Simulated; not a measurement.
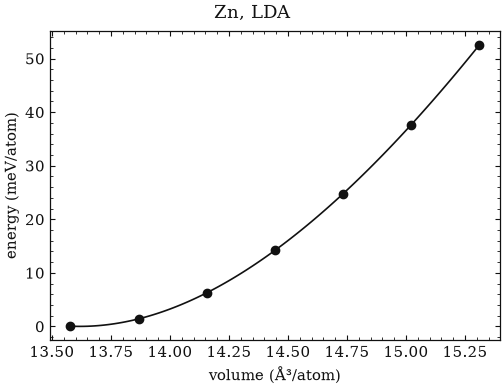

The plot gives the computed energy against volume for Zn, space group C2/m (No. 12).

The given structure:
```xyz
3
Lattice="2.2682 -1.3085 0.0000 2.2682 1.3085 0.0000 -1.5917 0.0000 7.3004" Properties=species:S:1:pos:R:3 pbc="T T T"
Zn    2.9969    0.0000    2.4420
Zn   -0.0523    0.0000    4.8584
Zn    0.0000    0.0000    0.0000
```

Computed with an electronic-structure code: plane-wave DFT, no spin polarisation; energies at scaled volumes of the given cell, shape and fractions fixed, counted from the fit's minimum, third-order Birch-Murnaghan fit. Level: LDA.

- k mesh: 12×12×4
- occupations: Fermi–Dirac
- smearing width: 0.05 eV
- potentials: built-in PAW
- wave cutoff: 420 eV
- density cutoff: 1680 eV

This calculation gives: equilibrium volume 13.62 Å³/atom and bulk modulus 103 GPa.

Now the level changes from LDA to r2SCAN. The second calculation uses wave cutoff 500.0 eV. What happens?

The equilibrium volume rises from 13.62 to 14.42 Å³/atom (+5.9 %) and the bulk modulus falls from 103 to 90 GPa (−13 %).

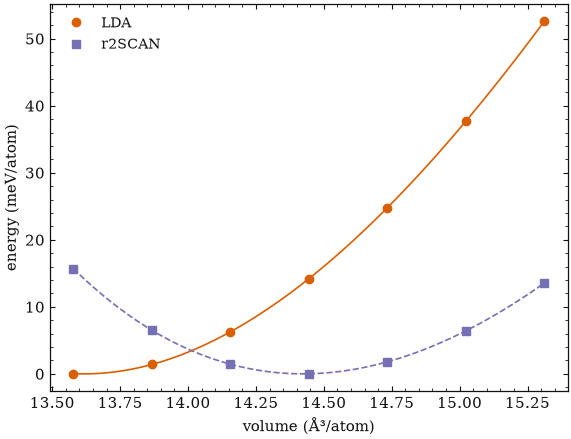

The two results together.

For LDA, limits of the calculation: the fit and the printed pressures may not fully agree, or the minimum may lie near the end of the range; the atomic fractions, and in a volume scan the shape, are frozen while scaling, which makes layered, chain and framework solids too stiff.

For r2SCAN, limits of the calculation: the atomic fractions, and in a volume scan the shape, are frozen while scaling, which makes layered, chain and framework solids too stiff.

V0 and the bulk modulus come from third-order Birch–Murnaghan fits.

Wall-clock times with 3 atoms in the input: LDA single point (7 runs), 5.9 to 7.8 s each; r2SCAN single point (7 runs), 13 to 15 s each; LDA equation of state, 47 s; r2SCAN equation of state, 98 s. They ran on 2 threads of Arm Neoverse V1. This isn't a like-for-like benchmark. The hosts were shared, so the times are rough. The program was a development build.
